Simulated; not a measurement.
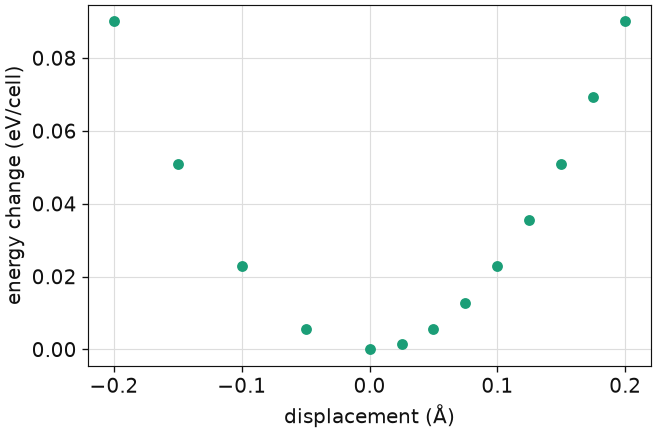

The plot gives the computed energy change against displacement for LiHF₂, space group R-3m (No. 166).

The given structure:
```xyz
4
Lattice="1.4428 0.8330 4.3296 -1.4428 0.8330 4.3296 0.0000 -1.6660 4.3296" Properties=species:S:1:pos:R:3 pbc="T T T"
Li    0.0000    0.0000    0.0000
H     0.0000    0.0000    6.4944
F     0.0000    0.0000    5.3580
F     0.0000    0.0000    7.6308
```

How it was computed, with an electronic-structure code: all atoms of one element of a crystal moved along a line, all else fixed, by plane-wave density functional theory with PAW datasets, free energies less that of the undisturbed cell, pressure positive in compression; scalar-relativistic. Level: LDA, no spin polarisation.

| setting | value |
| --- | --- |
| wave cutoff | 420 eV |
| k mesh | 9×9×9 |
| occupations | Gaussian |
| smearing width | 0.05 eV |
| k shift | (0, 0, 0) (mesh steps) |
| start | relaxed |
| moved element | Li |
| direction | (0, 0, 1) (Cartesian unit vector) |

The points at displacement −0.15, −0.05, 0.1 and 0.2 follow from computed ones by symmetry.

From this curve and the settings, what does the calculation give for the force along the direction (sum over moved atoms), pressure and gap on the k mesh at the same points?

The force along the direction (sum over moved atoms) falls from 0.89 eV/Å at displacement −0.200 Å to −0.89 eV/Å at 0.200 Å, and changes sign near 0.000 Å. The pressure goes from 0.840 GPa at displacement −0.200 Å to 0.840 GPa at 0.200 Å, not monotonically, with a low of −0.039 GPa at 0.000 Å. The gap on the k mesh stays open and runs from 7.866 eV at displacement −0.200 Å to 7.866 eV at 0.200 Å, with its largest value, 8.255 eV, at 0.000 Å.

```
displacement (Å)  force along the direction (sum over moved atoms) (eV/Å)  pressure (GPa)  gap on the k mesh (eV)
          -0.200                                                     0.89           0.840                   7.866
          -0.150                                                     0.68           0.460                   8.002
          -0.100                                                     0.45           0.184                   8.125
          -0.050                                                     0.23           0.017                   8.220
           0.000                                                     0.00          -0.039                   8.255
           0.025                                                    -0.11          -0.025                   8.247
           0.050                                                    -0.23           0.017                   8.220
           0.075                                                    -0.34           0.086                   8.177
           0.100                                                    -0.45           0.184                   8.125
           0.125                                                    -0.57           0.309                   8.066
           0.150                                                    -0.68           0.460                   8.002
           0.175                                                    -0.78           0.637                   7.935
           0.200                                                    -0.89           0.840                   7.866
```

Caveats: odd k mesh can miss points on the zone edge.

Cost: 9 of the runs behind this (LDA single point; inputs of 4 atoms) took 2.1 to 4 s of wall time each (median 3.6 s), on one thread (processor not recorded). The program was a development build.
